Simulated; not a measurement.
# Calculations on SbAs

**1. A change**

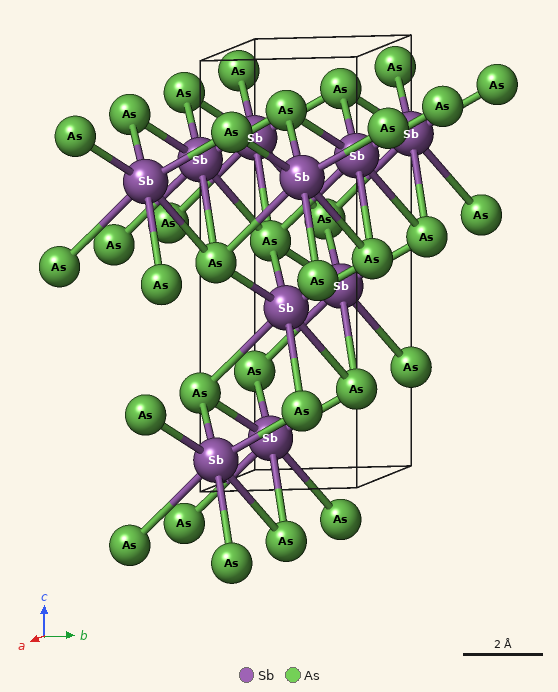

The starting point is a symmetric starting cell of SbAs. The picture is a ball-and-stick view of the conventional cell (3 times the calculation's cell), repeated 2 × 1 × 1 with one cell outlined, seen slightly off an axis. Lengths and directions refer to the drawn axes.

Theory: DFT PBE, scalar-relativistic, plane waves, PAW. (plane-wave cutoff 420 eV; k-point mesh 12 × 12 × 12; occupations gaussian; smearing width 0.1 eV; no spin polarisation)

The variant: The cell is strained by −6.3 % along c and +2.7 % across it (volume −1.1 %) and atoms are displaced by 0.03 Å relative to the cell: As2 0.03 Å along +c, Sb1 0.03 Å along −c. No relaxation follows. The starting cell wasn't computed here and needn't be at equilibrium, so the pressure needn't be due to the change alone.

Input file:
```yaml
crystal:
  lattice:
    - [2.0882072174, 1.2056269991, 3.4835638374]
    - [-2.0882072174, 1.2056269991, 3.4835638374]
    - [0.0, -2.4112539982, 3.4835638374]
  atoms:
    - { symbol: Sb, position: [0.2317890453, 0.2317890453, 0.2317890453] }
    - { symbol: As, position: [0.7682089547, 0.7682089547, 0.7682089547] }
basis:
  ecutwfc: 420
kpoints:
  mp_grid: { grid: [12, 12, 12] }
hamiltonian:
  xc: pbe
scf:
  occupations: { method: gaussian, width: 0.1 }
output:
  forces: true
  stress: true
  eigenvalues: true
```

Run as
```bash
dft run input.yaml --threads 1 --pin off --max-ram 1331MiB --backend cpu --events-out ev --progress --plain --runs-dir out
```

**What does the calculation give for the changed structure?**

Near-neighbour distances before and after: As–Sb 3.303 → 3.212 Å, As–Sb 2.729 → 2.769 Å. The space group stays R3m (No. 160). The pressure is −0.1 GPa (not all of it need come from the change, since the unchanged cell can be under pressure at this level too). The principal stresses (compression positive) are 1.8 GPa along c and −1.0 GPa across it. The largest forces, 0.07 eV/Å, act on Sb1 and As2; on Sb1 it points along −c.

The changed structure in the same view:

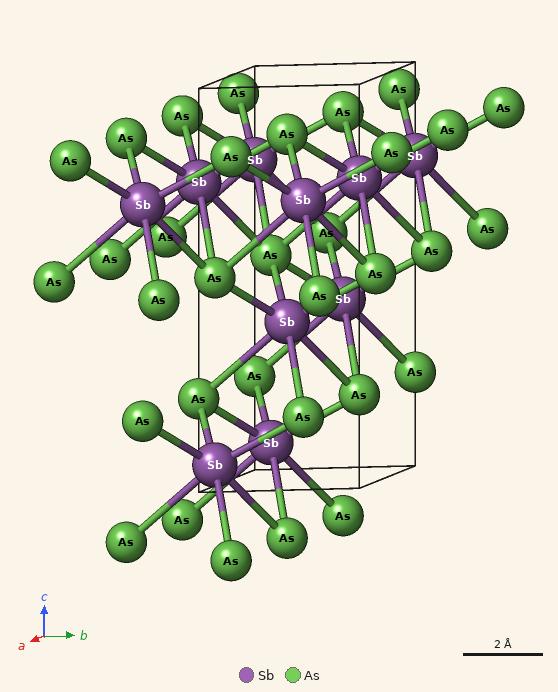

**2. A change**

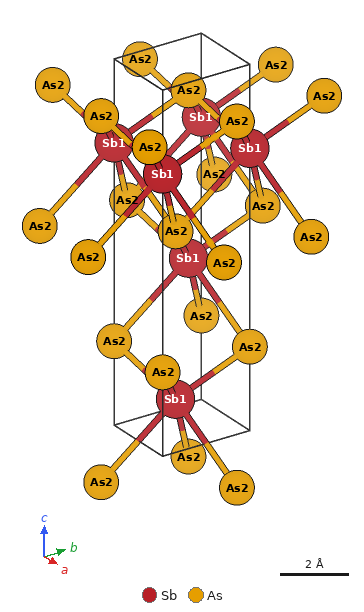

The starting point is a symmetric starting cell of SbAs. The picture is a ball-and-stick view of the conventional cell (3 times the calculation's cell), seen slightly off an axis. Lengths and directions refer to the drawn axes.

Computed with DFT LDA, scalar-relativistic, plane waves, PAW. Settings: plane-wave cutoff 420 eV; k-point mesh 12 × 12 × 12; occupations gaussian; smearing width 0.1 eV; no spin polarisation.

Change: The cell is strained by +1.2 % along c and −1.8 % across it (volume −2.3 %) and atoms are displaced by 0.10 Å relative to the cell: As2 0.10 Å along −c, Sb1 0.10 Å along +c. No relaxation follows. The starting cell wasn't computed here and needn't be at equilibrium, so the pressure needn't be due to the change alone.

**Predict the response.**

Some distances before and after: As–Sb 3.303 → 3.442 Å, As–Sb 2.729 → 2.603 Å. The space group stays R3m (No. 160). The pressure is 3.4 GPa (not all of it need come from the change, since the unchanged cell can be under pressure at this level too). The principal stresses (compression positive) are 2.2 GPa along c and 3.9 GPa across it. The largest forces, 1.6 eV/Å, act on Sb1 and As2; on Sb1 it points along −c. The forces point straight back along the displacements (cosine −1.00).

Drawn alike, the variant:

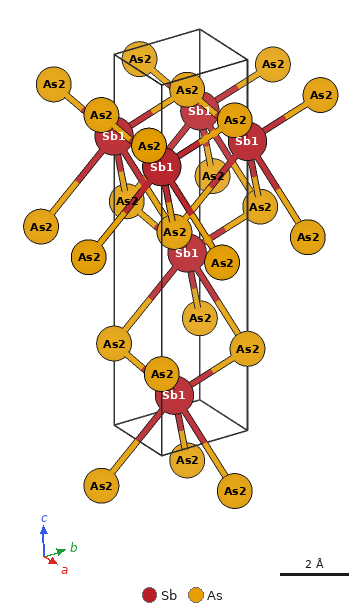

**3. Distortion**

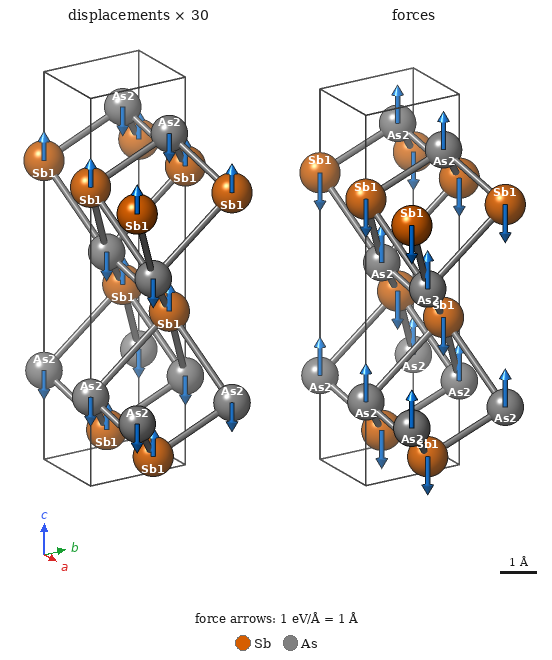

Left: a symmetric starting cell of SbAs, with blue arrows for the displacements applied to it (without the part that the change of the cell carries along). Right: the displaced structure with the computed forces. Besides, the cell is strained by −4.4 % along c and −1.4 % across it (volume −7.2 %). A ball-and-stick model of the conventional cell (3 times the calculation's cell), repeated 2 × 1 × 1 with one cell outlined, seen slightly off an axis. Lengths and directions refer to the drawn axes.

The calculation used an electronic-structure code, DFT PBE, scalar-relativistic, plane waves, PAW. (plane-wave cutoff 420 eV; k-point mesh 12 × 12 × 12; occupations gaussian; smearing width 0.1 eV; no spin polarisation)

How do the forces relate to the distortion?

Answer. Atoms are displaced by 0.03 Å relative to the cell: As2 0.03 Å along −c, Sb1 0.03 Å along +c. No relaxation follows. The starting cell wasn't computed here and needn't be at equilibrium, so the pressure needn't be due to the change alone. Near-neighbour distances before and after: As–Sb 2.729 → 2.640 Å, As–Sb 3.303 → 3.247 Å. The space group stays R3m (No. 160). The pressure is 7.6 GPa (not all of it need come from the change, since the unchanged cell can be under pressure at this level too). The principal stresses (compression positive) are 6.9 GPa along c and 7.9 GPa across it. The largest forces, 1.1 eV/Å, act on Sb1 and As2; on As2 it points along +c. The forces point mostly back against the displacements (cosine −1.00).

Wall time of the runs with 2 atoms in the input: PBE single point (2 runs), 28 to 33 s each; LDA single point, 32 s. They ran on one thread (processor not recorded). The times give a sense of scale, and aren't a controlled comparison. The program was a development build.
